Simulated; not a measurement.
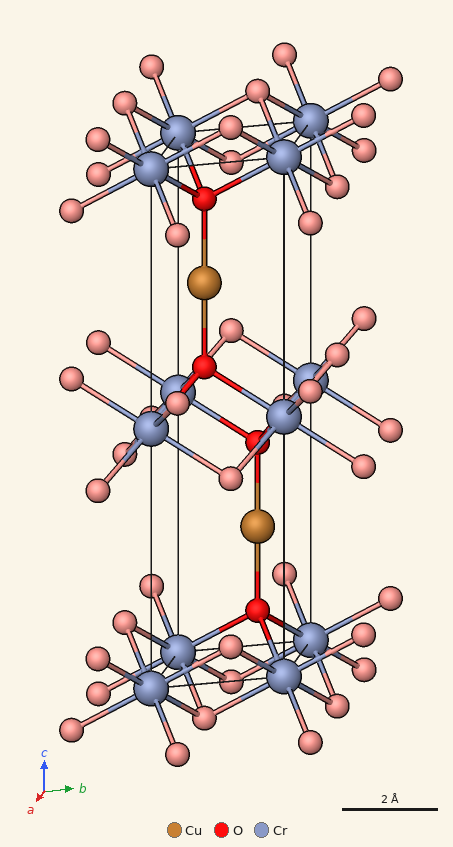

This ball-and-stick model is shown slightly off an axis. Thin lines show the simulation cell, with boundary atoms drawn in all their periodic places. Bonded atoms from the next cells complete the picture, in fainter colours.

```
CELL_PARAMETERS angstrom
2.98705 0.00000 0.00000
-1.49352 2.58686 0.00000
0.00000 0.00000 11.45001
ATOMIC_POSITIONS crystal
Cu 0.33330 0.66670 0.25000
Cu 0.66660 0.33330 0.75000
O 0.33330 0.66670 0.08810
O 0.66660 0.33330 0.58810
O 0.33330 0.66670 0.41190
O 0.66670 0.33340 0.91190
Cr 0.00000 0.00000 0.00000
Cr 0.00000 0.00000 0.50000
```

Setup: unnamed code, DFT, PAW plane waves, r2SCAN+U; plane-wave cutoff 500 eV, 9×9×2 k-points, Fermi-Dirac smearing of 0.1 eV, U_eff = 5.57 eV on Cr d, U_eff = 6.22 eV on Cu d, collinear spins. The state is antiferromagnetic.

How are the electrons shared out in a Bader analysis?

Cr +1.95 e; Cu +0.57 e; O -1.26 e.

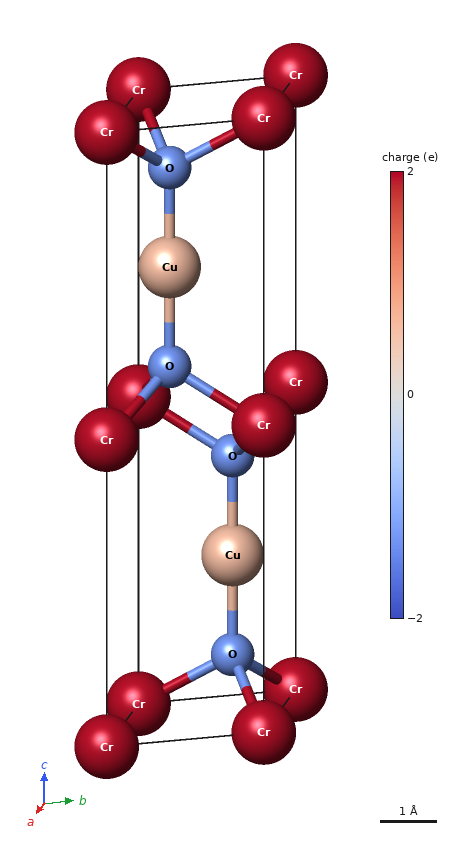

The atoms coloured by those charges.

Provenance: a structure as deposited in the Crystallography Open Database, scaled to 101.3 % of the listed volume; not relaxed. It was run through an electronic-structure code as a DFT input.

Run time: the run behind this (8 atoms in its input) took 8.5 min of wall time on one thread (processor not recorded). The program was a development build.
